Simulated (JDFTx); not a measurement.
# A series of single points on SiC

System: SiC (4 atoms in the cell).
Method: Kohn-Sham DFT of a periodic cell, PBEsol, PseudoDojo-SR-PBEsol-0.4.1-standard, no spin polarisation (JDFTx 1.7.0 (patched build)).

The 7 runs differ only in the geometry, by an even scaling of the cell at fixed fractional positions. The structure derives from an entry of the Crystallography Open Database.

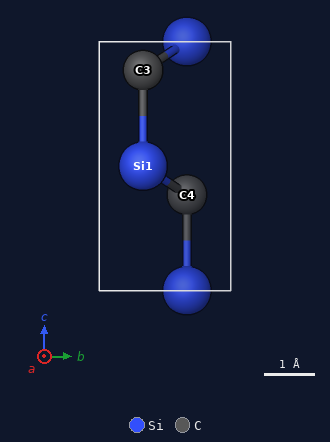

Figure 1. The structure of run 4 (ball-and-stick view of the cell of the calculation, along the a axis; atoms are numbered from 1 in the order of the input).

## Input of run 4
```
lattice \
    5.8127975593    -2.9063987797     0.0000000000 \
    0.0000000000     5.0340303534     0.0000000000 \
    0.0000000000     0.0000000000     9.5393374771
coords-type Lattice
ion Si     0.6666666667     0.3333333333     0.5000000000 1
ion Si     0.3333333333     0.6666666667     0.0000000000 1
ion C      0.6666666667     0.3333333333     0.8850000000 1
ion C      0.3333333333     0.6666666667     0.3850000000 1

ion-species pseudo/Si.upf
ion-species pseudo/C.upf
elec-cutoff 41 328
elec-ex-corr gga-PBEsol
kpoint-folding 10 10 5
elec-smearing Fermi 0.0018374661
elec-n-bands 14
electronic-SCF nIterations 100 energyDiffThreshold 1e-09
electronic-minimize nIterations 30 energyDiffThreshold 1e-7
forces-output-coords Cartesian

dump-name run.$VAR
dump End Ecomponents EigStats BandEigs Kpoints Forces Stress
```

Command:
```bash
jdftx -c 1 -i SiC.in -o SiC.out
```

Run 2 differs from it as follows:
```diff
-    5.8127975593    -2.9063987797     0.0000000000 \
-    0.0000000000     5.0340303534     0.0000000000 \
-    0.0000000000     0.0000000000     9.5393374771
+    5.7342366107    -2.8671183052     0.0000000000 \
+    0.0000000000     4.9659945760     0.0000000000 \
+    0.0000000000     0.0000000000     9.4104117069
```

## Results, with one run withheld

| run | volume per atom (Å³) | free energy per atom, from the lowest run given (meV) | pressure (GPa) | gap on the mesh (eV) |
| --- | --- | --- | --- | --- |
| 1 | 9.721 | 30.08 | 15.82 | 2.23 |
| 2 | 9.927 | ? | ? | ? |
| 3 | 10.134 | 3.47 | 4.99 | 2.30 |
| 4 | 10.341 | 0.00 | 0.32 | 2.33 |
| 5 | 10.548 | 2.28 | −3.92 | 2.36 |
| 6 | 10.755 | 9.77 | −7.76 | 2.39 |
| 7 | 10.961 | 21.99 | −11.25 | 2.37 |

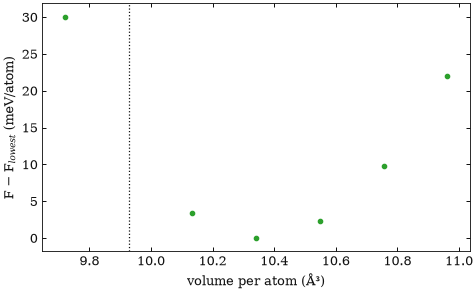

Figure 2. Free energy per atom of the runs given; the dotted line marks run 2.

Estimate the energy of run 2 from the others.

A cubic polynomial in V^(−2/3) (the Birch–Murnaghan form), fitted to the 6 runs given, misses them by at most 0.02 meV per atom. With x = V^(−2/3) − 0.20993 Å⁻², it reads F = 0.05981 − 364.31 x + 3.6372e+05 x² − 1.256e+05 x³ (meV per atom). At run 2 it gives 13.32 meV per atom, and the run itself gives 13.28. The slope of the fit gives a pressure −dF/dV of 10.24 GPa there, and the run prints 10.14 GPa. The two needn't agree exactly: the fit is approximate, and the printed stress carries an error of its own. The fit has its minimum at 10.359 Å³ per atom, where V d²F/dV² gives 221 GPa. Cell shape and fractional positions are held, so this is the stiffness under even scaling; the relaxed bulk modulus wasn't computed. The gap on the mesh lies between 2.23 eV (run 1) and 2.39 eV (run 6); run 2 has 2.26 eV. These are gaps of this functional on this mesh, which can miss the band edges; they aren't the measured gap.

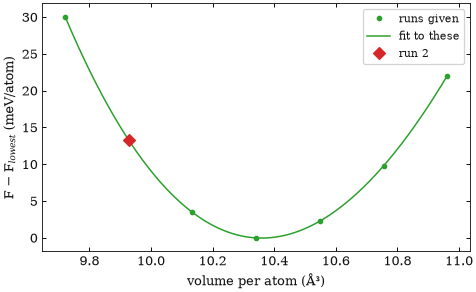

Figure 3. The fit and the withheld run.

## Some lines of the output (run 2)
```
[...]
unit cell volume = 267.973
     Etot =      -19.4033350811633554
        F =      -19.4033350811635117
	HOMO-LUMO gap: +0.083183
	Optical gap  : +0.148791 at state 15 ( [ +0.000000 +0.500000 +0.000000 ] spin 0 )
```

Timing: 7 timed runs behind this (PBEsol equation of state; inputs of 4 atoms) took 90 s to 1.7 min of wall time each (median 93 s), on one thread of Arm Neoverse V2. The hosts were shared with other jobs.
